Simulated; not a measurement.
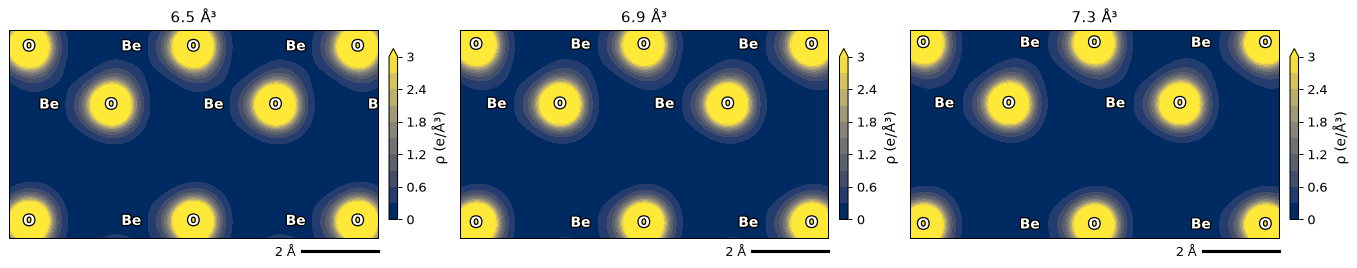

BeO. The valence charge density (pseudo) of cells scaled evenly to different volumes (given per atom above each panel), on the (110) plane of each (indices in the axes of the cell below), at one length scale and on one colour scale.

Method: the program Kohn-Sham DFT of a periodic cell, revPBE with D3(BJ), built-in PAW.

The largest cell:

```xyz
4
Lattice="2.7468 0.0000 0.0000 -1.3734 2.3788 0.0000 0.0000 0.0000 4.4792" Properties=species:S:1:pos:R:3 pbc="T T T"
O     1.3734    0.7929    1.6797
O     0.0000    1.5859    3.9193
Be    1.3734    0.7929    0.0000
Be    0.0000    1.5859    2.2396
```

| volume (Å³/atom) | Be–O contact in the plane (Å) | ρ at its midpoint (e/Å³) | pressure (GPa) | gap on the mesh (eV) | 
| --- | --- | --- | --- | --- |
| 6.49 | 1.614 | 1.008 | 11.4 | 8.34 | 
| 6.90 | 1.647 | 0.935 | −3.0 | 7.68 | 
| 7.18 | 1.669 | ? | ? | ? | 
| 7.32 | 1.680 | 0.865 | −13.8 | 7.09 | 

> Estimate the missing row, and compare with the calculation.

Over the known rows ln ρ falls by 2.32 per Å of Be–O distance (a least-squares line), which gives 0.888 e/Å³ at 1.669 Å; the calculation gives 0.886 e/Å³. For the pressure, a straight line in volume between the neighbouring rows gives −10.2 GPa; the calculation gives −10.5, lower because pressure rises ever faster on compression. For the gap on the mesh, a straight line in volume between the neighbouring rows gives 7.29 eV; the calculation gives 7.28.

Cost: 4 timed runs behind this (revPBE+D3(BJ) single point; inputs of 4 atoms) needed 1.3 to 1.4 s of wall time each, on 2 threads of Arm Neoverse V2. Launch command: `dft run input.yaml --threads 2 --pin off --max-ram 5120MiB --backend cpu --events-out ev --progress --plain --runs-dir out`. The hosts were shared, and the program was a development build.
